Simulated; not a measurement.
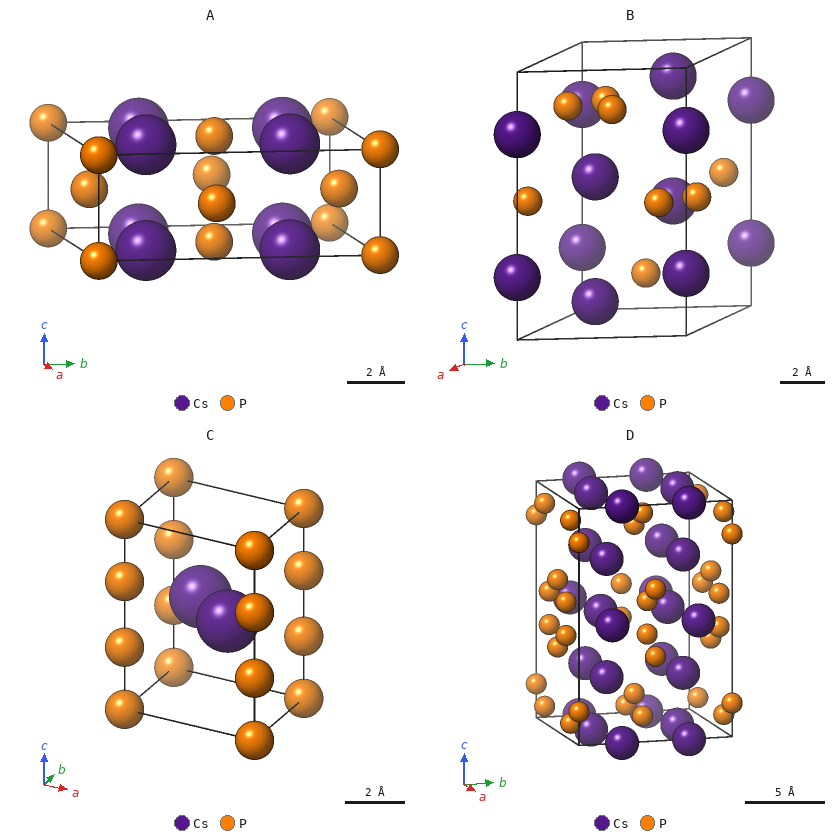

Four structures of Cs₂P₃, each relaxed to rest (conventional cells in solid outline, small ones repeated, each panel with its own scale). Method: DFT PBE, scalar-relativistic, plane waves, PAW, without spin polarisation.

> What are the structures shown?

A: 10 atoms a cell on a primitive tetragonal lattice, P4/mbm; B: 15 atoms a cell on a rhombohedral (trigonal R) lattice, R32; C: 5 atoms a cell on a primitive hexagonal lattice, P6/mmm; D: 40 atoms a cell on a face-centred orthorhombic lattice, Fmmm.

> Which of these is lowest in energy, and how far above it do the others lie?

D, then B (+236 meV/atom), C (+485 meV/atom) and A (+759 meV/atom), energies at zero smearing.

> Collect the results in a table.

| panel | structure | E − E(lowest) (meV/atom) | volume (Å³/atom) | gap (eV) |
| --- | --- | --- | --- | --- |
| D | Fmmm | 0 | 37.2 | 0.84 |
| B | R32 | 236 | 44.2 | metal |
| C | P6/mmm | 485 | 46.1 | metal |
| A | P4/mbm | 759 | 39.1 | metal |

Some of these may be structure types tried for this composition rather than known phases, and the most stable form need not be among them. Gaps are taken on the k-mesh or band path of each run.

Run times: 4 timed runs behind this (PBE cell relaxation; inputs of 5 to 10 atoms) needed 72 s to 7.2 min of wall time each, on one thread of various Arm Neoverse and Intel Xeon processors. Launch command of the longest: `dft run input.yaml --threads 1 --pin off --max-ram 2560MiB --backend cpu --events-out ev --progress --plain --runs-dir out`. The hosts were shared, and the program was a development build.
